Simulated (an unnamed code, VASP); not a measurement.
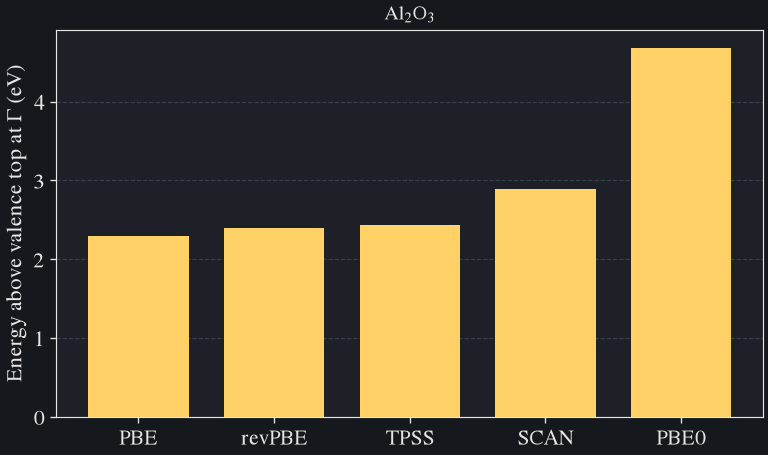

Lowest conduction level at Γ, counted from the valence-band top at Γ, by several methods on one cell of Al$_{2}$O$_{3}$, space group P-3m1 (No. 164), 5 atoms in the cell; a = 3.017 Å, c = 7.575 Å (hexagonal axes). All runs are without spin-orbit coupling and carry no moments.

```csv
method,program,Γ (eV)
PBE,unnamed code,2.30
revPBE,VASP,2.39
TPSS,VASP,2.44
SCAN,VASP,2.89
PBE0,unnamed code,4.68
```

Question: One method is left out: HSE06. Predict its row. It was run as: HSE06, unnamed-code PAW, 8×8×4 k mesh, 420 eV cutoff, Fermi-Dirac smearing of 0.05 eV (unnamed code).

Answer: HSE06 screens off the long-range part of PBE0's exact exchange, so it lies between PBE and PBE0, here 0.75 eV under PBE0 at Γ. HSE06 gives 3.93 eV at Γ, which is +1.63 eV from PBE at Γ.

Question: How do the methods rank at Γ?

Answer: From low to high: PBE 2.30, revPBE 2.39, TPSS 2.44, SCAN 2.89, HSE06 3.93, PBE0 4.68 eV. Too close to rank are PBE against revPBE (different programs, potentials, meshes and cutoffs).

Settings. PBE: unnamed-code PAW, 10×10×4 k mesh, 420 eV cutoff, Fermi-Dirac smearing of 0.05 eV (unnamed code). revPBE: VASP PAW PBE potentials, release 64 (Al, O), 7×7×3 k mesh, 520 eV cutoff, Fermi-Dirac smearing of 0.05 eV (VASP 6.6.1). TPSS: VASP PAW PBE potentials, release 64 (Al, O), 7×7×3 k mesh, 520 eV cutoff, Fermi-Dirac smearing of 0.05 eV (VASP 6.6.1). SCAN: VASP PAW PBE potentials, release 64 (Al, O), 7×7×3 k mesh, 520 eV cutoff, Fermi-Dirac smearing of 0.05 eV (VASP). PBE0: unnamed-code PAW, 8×8×4 k mesh, 420 eV cutoff, Fermi-Dirac smearing of 0.05 eV (unnamed code).

These are six of the 14 methods that were run on this cell. The runs come from different programs and meshes, which adds differences of its own. The usual form of Al2O3 is corundum. revPBE, TPSS, SCAN, HSE06 and PBE0: the PAW data sets were made with another functional. LDA, GGA and most meta-GGA functionals understate gaps.

Wall times: PBE single point in the unnamed code, 3 s on 2 threads; PBE0 band structure in the unnamed code, 84 s on one NVIDIA H100 GPU, with 2 threads; HSE06 band structure in the unnamed code, 93 s on one NVIDIA H100 GPU, with 2 threads. They ran on 1 to 2 threads of various AMD EPYC and Intel Xeon processors, plus one NVIDIA H100 GPU for 2 of the runs. The hosts were shared with other jobs. The unnamed code was a development build.
